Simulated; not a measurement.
System: KCeS2.

The calculation's input:

```
crystal:
  lattice:
    - [2.1179186841, 1.2227809224, 7.3250765712]
    - [-2.1179186841, 1.2227809224, 7.3250765712]
    - [0.0, -2.4455618448, 7.3250765712]
  atoms:
    - { symbol: Ce, position: [0.0, 0.0, 0.0], spin: 1.0 }
    - { symbol: K, position: [0.5, 0.5, 0.5] }
    - { symbol: S, position: [0.73611808, 0.73611808, 0.73611808] }
    - { symbol: S, position: [0.26388192, 0.26388192, 0.26388192] }
hamiltonian:
  xc: pbe
  pseudopotentials: { kind: paw }
magnetization:
  spin_polarized: true
kpoints:
  mp_grid: { grid: [7, 7, 7] }
scf:
  occupations: { method: fermi_dirac, width: 0.05 }
output:
  forces: true
  stress: true
  write_density: true
  write_potential: true
  elf: true
  volumetric_format: npy
relax:
  f_tol: 0.01
  max_steps: 40
  cell: { stress_tol: 0.05 }
```

Command:

```sh
dft run input.yaml --threads 2 --pin off --max-ram 5120MiB --backend cpu --events-out ev --progress --plain --runs-dir out
```

Below, planes, directions and counts refer to the conventional cell (a = 4.23 Å, b = 4.23 Å, c = 22.08 Å, α = 90.00°, β = 90.00°, γ = 120.00°).

The fields are those of the relaxed geometry.

Space group R-3m; a structure from a database of computed crystals, not necessarily the ambient phase; the SCF solution may not be the lowest one; no Hubbard U on the f states and no spin–orbit coupling; spin-polarised.

These are results of an electronic-structure code, Kohn-Sham DFT of a periodic cell, PBE, built-in PAW, not measurements.

Q: What can the converged valence pseudo-density, electron localisation function and spin density tell about the bonding?

A: Ce–S (2.88 Å): ρ is about 0.28 e/Å³ halfway; the ELF peaks at about 0.85 in the valence shell of S, 0.8 Å from its nucleus, and drops to about 0.20 between the two atoms (no shared electron pair shows on this line).
K–S (3.26 Å): the density is about 0.09 e/Å³ at the midpoint; the ELF peaks at about 0.85 in the valence shell of S, 0.9 Å from its nucleus, and drops to about 0.05 between the two atoms (a closed-shell, largely ionic contact).
The spin density sits on Ce: +1.0 μB (×3) in one cell of 12 atoms: parallel moments, as they must be, since the calculation's own cell holds one magnetic site. The cell of the calculation (4 atoms) carries 1.0 μB of net spin moment.

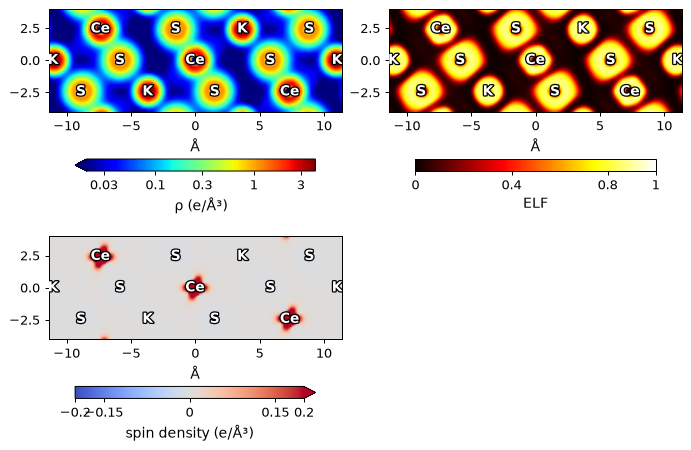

Computed valence pseudo-density, electron localisation function and spin density on the (110) plane of the conventional cell, in this order. 

The density is the valence pseudo-density of a PAW calculation; it isn't the true density close to the nuclei.

Timing: the PBE cell relaxation behind this (4 atoms in its input) took 38 s (wall time) on 2 threads of Arm Neoverse V2, with a peak memory of 0.56 GiB. The host was shared, so the time is rough. The program was a development build.
